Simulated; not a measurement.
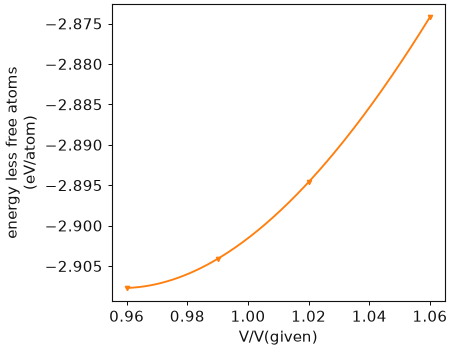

The plot gives the computed energy less free atoms against V/V(given).

How it was computed, with an electronic-structure code: periodic Kohn-Sham DFT of a crystal at fixed atoms, scaled to the stated factor times the given cell; pressure positive in compression, energy less spherical unpolarised free atoms. Level: LDA.

### For which of these solids was it computed?
A. Mg₂Sn, Fm-3m (No. 225), 25.7 Å³/atom
B. Li₃Sb, Fm-3m (No. 225), 17.6 Å³/atom
C. NbRh₃, Pm-3m (No. 221), 14.3 Å³/atom

A, Mg₂Sn: energy less free atoms from −2.9077 eV/atom to −2.8742 eV/atom. The others give: NbRh₃, energy less free atoms from −9.9111 eV/atom to −9.8556 eV/atom, V0 13.94 Å³/atom, B0 301 GPa; Li₃Sb, energy less free atoms from −3.4342 eV/atom to −3.4093 eV/atom.

For Li₃Sb, limits of the calculation: no spin-orbit coupling on heavy atoms; the volumes run don't bracket the minimum of the energy, so any equilibrium value is extrapolated.

For Mg₂Sn, limits of the calculation: the volumes run don't bracket the minimum of the energy, so any equilibrium value is extrapolated.

Timing: 14 timed runs behind this (inputs of 3 to 4 atoms) needed 6.3 s to 2 min of wall time each (median 22 s), on one thread of various Arm Neoverse and Intel Xeon processors. The hosts were shared, and the program was a development build.
